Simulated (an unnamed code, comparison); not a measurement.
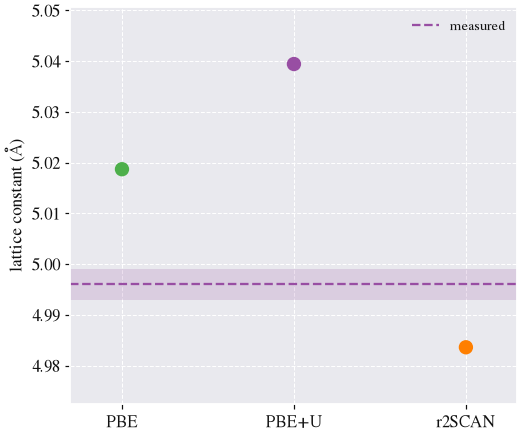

The figure shows the lattice constant c (P2/c, standard setting) by several levels of theory beside the measured value for FeNbO₄, space group P2/c (No. 13). The band shows the stated uncertainty of the measurement.

Method: density functional and related methods for the ideal system with static nuclei, beside a published experiment (unnamed code).

```tsv
setting	value
measurement temperature	300 K
```

The measurement: XRD Rietveld refinement; solid-state reaction, 1050 C, minor oxide impurities.

Settings: PBE: 420 eV, k mesh 4×4×4, own relaxed cell; PBE+U: 420 eV, k mesh 4×4×4, own relaxed cell; r2SCAN: 500 eV, k mesh 4×4×4, own relaxed cell.

Levels marked +U use U_eff: Fe 4 eV.

What is the measured value?

The measured value is 4.996 ± 0.003 Å.

Which level comes nearest, and how far is each from the measurement?

Nearest: r2SCAN. From nearest to farthest: r2SCAN 4.984 (−0.2 %); PBE 5.019 (+0.5 %); PBE+U 5.039 (+0.9 %) (values in Å).

Do the levels err to one side?

The measurement lies within the span of the levels.

Caveats: about the measurement: sample contains Nb2O5, NbO2 and Fe2O3 impurities; modest refinement quality (chi2 about 7); about the measurement and the calculation: same axis in the same P2/c setting; 300 K against static lattice.

Notes kept with the whole set of runs made for this paper; some concern runs or levels that aren't shown here:
- the PBE+U run may lie on a higher electronic state than the lowest, so its differences and fits are less sure
- the PBE run may lie on a higher electronic state than the lowest, so its differences and fits are less sure
- the r2SCAN run may lie on a higher electronic state than the lowest, so its differences and fits are less sure
- Runs in an order other than the parallel one start from the cell relaxed with parallel moments.
- Several PBE runs start on purpose from the saved state of the run before and warn of a different spin seed; their moments stay within 0.005 μB of the ground state's.
- Several PBE+U runs start on purpose from the saved state of the run before and warn of a different spin seed; their moments stay within 0.005 μB of the ground state's.
- Several r2SCAN runs start on purpose from the saved state of the run before and warn of a different spin seed; their moments stay within 0.005 μB of the ground state's.
- Under +U the open shells can settle in a state that is not the lowest; the run searched for lower states on a coarse mesh only.

Wall time of the runs with 12 atoms in the input, where recorded: PBE+U cell relaxation, 92 s on 8 threads of Intel Xeon at 2.5 GHz (Skylake/Cascade Lake); PBE cell relaxation, 1.7 min on 4 threads of Intel Xeon at 2.5 GHz (Skylake/Cascade Lake); r2SCAN cell relaxation, 3.1 min on 8 threads of Arm Neoverse N1. Launch command of the longest: `dft run input.yaml --threads 8 --pin off --max-ram 22528MiB --backend cpu --events-out ev --progress --plain --runs-dir out`. The times give a sense of scale, and aren't a controlled comparison. The hosts were shared with other jobs. The unnamed code was a development build.
